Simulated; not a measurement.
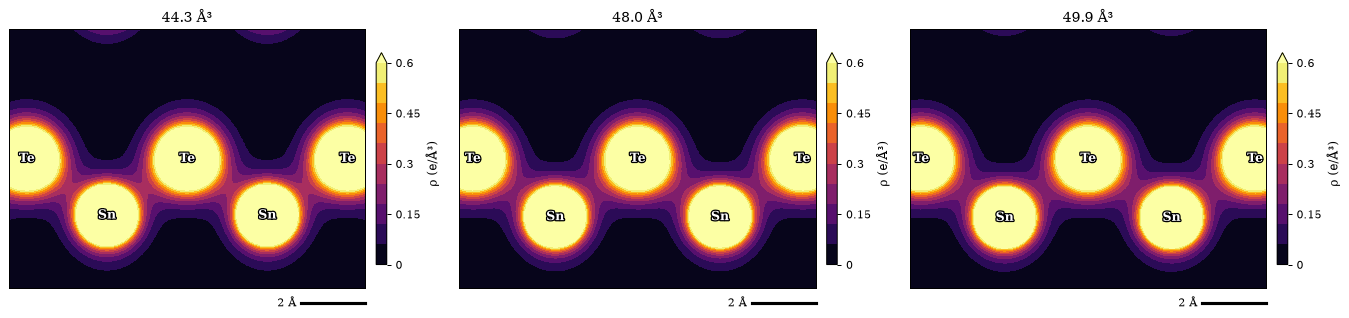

SnTe. The valence pseudo-density of cells scaled evenly to different volumes (given per atom above each panel), on the (11̄0) plane of each (indices in the axes of the cell below), at one length scale and on one colour scale.

A structure from a database of computed crystals, not necessarily the ambient phase.

Computed with an electronic-structure code, Kohn-Sham DFT of a periodic cell, LDA, built-in PAW.

Core electrons are frozen (PAW), and the valence fields are smoothed inside the atomic spheres.

The largest cell:

```
CELL_PARAMETERS angstrom
0.00000 3.68197 3.68197
3.68197 0.00000 3.68197
3.68197 3.68197 0.00000
ATOMIC_POSITIONS crystal
Te 0.25000 0.25000 0.25000
Sn 0.00000 0.00000 0.00000
```

| volume (Å³/atom) | Sn–Te contact in the plane (Å) | ρ at its midpoint (e/Å³) | pressure (GPa) | 
| --- | --- | --- | --- |
| 44.27 | 3.064 | 0.257 | −0.8 | 
| 47.09 | 3.127 | ? | ? | 
| 48.03 | 3.148 | 0.228 | −2.6 | 
| 49.92 | 3.189 | 0.216 | −3.2 | 

What values belong in the row with question marks?

Answer. Over the known rows ln ρ falls by 1.40 per Å of Sn–Te distance (a least-squares line), which gives 0.235 e/Å³ at 3.127 Å; the calculation gives 0.235 e/Å³. For the pressure, a straight line in volume between the neighbouring rows gives −2.2 GPa; the calculation gives −2.2.

Timing: 4 timed runs behind this (LDA single point; inputs of 2 atoms) took 7 to 9.3 s of wall time each, on 2 threads of Intel Xeon at 2.5 GHz (Skylake/Cascade Lake). Launch command: `dft run input.yaml --threads 2 --pin off --max-ram 5632MiB --backend cpu --events-out ev --progress --plain --runs-dir out`. The hosts were shared, and the program was a development build.
